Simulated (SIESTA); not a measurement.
# A series of single points on CuPd

System: CuPd (2 atoms in the cell).
Method: Kohn-Sham DFT of a periodic cell, LDA, PseudoDojo 0.4 standard, converted to PSML, no spin polarisation (SIESTA 5.4.2).

The 7 runs differ only in the geometry, by an even scaling of the cell at fixed fractional positions. The structure derives from a Materials Project entry.

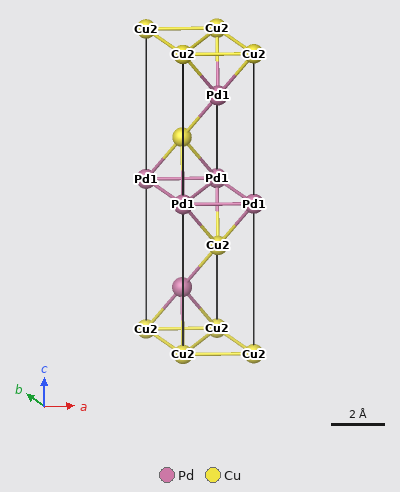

Figure 1. The structure of run 4 (ball-and-stick view of the cell 3 times as large as that of the calculation, set on its symmetry axes, seen at an oblique angle; atoms are numbered from 1 in the order of the input). An atom can appear more than once, as a periodic image.

### Input of run 4
```
SystemName                      CuPd
SystemLabel                     CuPd
NumberOfSpecies                 2
NumberOfAtoms                   2
%block ChemicalSpeciesLabel
  1  46 Pd
  2  29 Cu
%endblock ChemicalSpeciesLabel

LatticeConstant                 1.0 Ang
%block LatticeVectors
     1.3545766024     0.7820651660     4.2189548006
    -1.3545766024     0.7820651660     4.2189548006
     0.0000000000    -1.5641303321     4.2189548006
%endblock LatticeVectors
AtomicCoordinatesFormat         Fractional
%block AtomicCoordinatesAndAtomicSpecies
     0.5000000000     0.5000000000     0.5000000000  1  Pd
     0.0000000000     0.0000000000     0.0000000000  2  Cu
%endblock AtomicCoordinatesAndAtomicSpecies

%block kgrid.MonkhorstPack
   11   0   0  0.0
    0  11   0  0.0
    0   0  11  0.0
%endblock kgrid.MonkhorstPack
XC.Functional                   LDA
XC.Authors                      PW92
PAO.BasisSize                   DZP
PAO.EnergyShift                 0.003 Ry
Mesh.Cutoff                     800 Ry
OccupationFunction              FD
ElectronicTemperature           0.05 eV
MaxSCFIterations                120
SCF.MustConverge                false
SCF.Mixer.Method                Pulay
SCF.Mixer.Weight                0.25
SCF.Mixer.History               8
SCF.DM.Tolerance                5.0e-05
SCF.H.Tolerance                 1.0e-03 eV
WriteForces                     true
Charge.Mulliken                 end
BandLinesScale                  ReciprocalLatticeVectors
%block BandLines
    1    0.000000   0.000000   0.000000  \Gamma
   12    0.500000   0.000000   0.000000  L
    8    0.500000   0.189575  -0.189575  B1
    1    0.810425   0.500000   0.189575  B
   13    0.500000   0.500000   0.500000  Z
    7    0.000000   0.000000   0.000000  \Gamma
   15    0.344787   0.000000  -0.344787  X
    1    0.655213   0.344787   0.000000  Q
    7    0.500000   0.500000   0.000000  F
    2    0.655213   0.655213   0.189575  P1
   11    0.500000   0.500000   0.500000  Z
    1    0.500000   0.000000   0.000000  L
    5    0.810425   0.344787   0.344787  P
%endblock BandLines
%block PAO.Basis
  Pd 5
  n=4 0 2
    2.827 0.000
  n=5 0 2
    8.463 0.000
  n=4 1 2
    3.241 0.000
  n=5 1 1
    8.463
  n=4 2 2
    5.842 0.000
  Cu 5
  n=3 0 2
    2.379 0.000
  n=4 0 2
    7.181 0.000
  n=3 1 2
    2.662 0.000
  n=4 1 1
    7.181
  n=3 2 2
    4.908 0.000
%endblock PAO.Basis
```

Command:
```bash
siesta CuPd.fdf > CuPd.out 2>&1
```

Lattice vectors (Å) and fractional positions of run 4:
```
   1.354577    0.782065    4.218955
  -1.354577    0.782065    4.218955
   0.000000   -1.564130    4.218955
Pd  0.500000  0.500000  0.500000
Cu  0.000000  0.000000  0.000000
```

Run 2 has the same physical settings and fractional positions; its lattice vectors (Å) are:
```
   1.336269    0.771495    4.161935
  -1.336269    0.771495    4.161935
   0.000000   -1.542991    4.161935
```

### Results, with one run withheld

```tsv
run	volume per atom (Å³)	free energy per atom, from the lowest run given (meV)	pressure (GPa)
1	12.604	0.00	2.33
2	12.872	?	?
3	13.140	6.61	−5.94
4	13.408	19.43	−9.32
5	13.676	37.53	−12.24
6	13.945	60.23	−14.82
7	14.213	86.98	−17.07
```

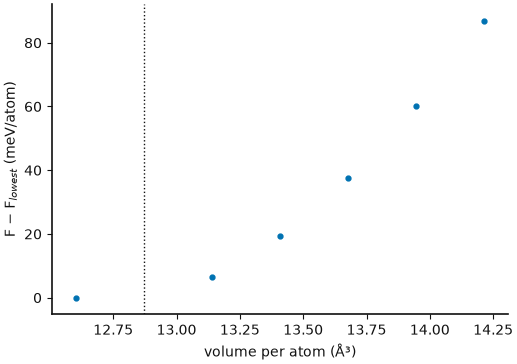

Figure 2. Free energy per atom of the runs given; the dotted line marks run 2.

Estimate the energy of run 2 from the others.

A cubic polynomial in V^(−2/3) (the Birch–Murnaghan form), fitted to the 6 runs given, misses them by at most 0.04 meV per atom. With x = V^(−2/3) − 0.17655 Å⁻², it reads F = 23.809 − 7244.3 x + 5.1483e+05 x² + 2.076e+06 x³ (meV per atom). At run 2 it gives −0.14 meV per atom, and the run itself gives −0.15. The slope of the fit gives a pressure −dF/dV of −2.07 GPa there, and the run prints −2.06 GPa. The fit has its minimum at 12.742 Å³ per atom, where V d²F/dV² gives 209 GPa. Cell shape and fractional positions are held, so this is the stiffness under even scaling; the relaxed bulk modulus wasn't computed.

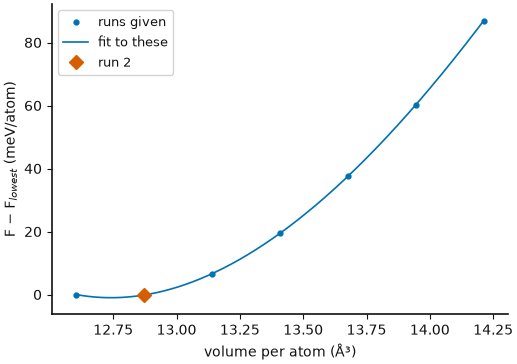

Figure 3. The fit and the withheld run.

### Some lines of the output (run 2)
```
[...]
outcell: Cell volume (Ang**3)        :     25.7439
stepf: Fermi-Dirac step function
siesta: Etot    =     -8755.405334
siesta: FreeEng =     -8755.422249
        iscf     Eharris(eV)        E_KS(eV)     FreeEng(eV)     dDmax    Ef(eV) dHmax(eV)
siesta: E_KS(eV) =            -8827.3525
siesta: E_KS - E_eggbox =     -8827.3525
siesta: Etot    =     -8827.352450
siesta: FreeEng =     -8827.358296
siesta:         Fermi =      -5.455226
siesta: Cell volume =         25.743872 Ang**3
    Orbital volume contribution        =           2.131979 eV
```

Notes: Points of doubt noted for this run: mulliken charges of long orbitals. With a small basis of atomic orbitals these values can differ much from converged plane-wave results.

Wall times with 2 atoms in the input: LDA band structure, 2.4 min; LDA single point (6 runs), 2.5 to 2.8 min each. They ran on one thread of Arm Neoverse V2. The times give a sense of scale, and aren't a controlled comparison. The hosts were shared with other jobs, which can slow a run.
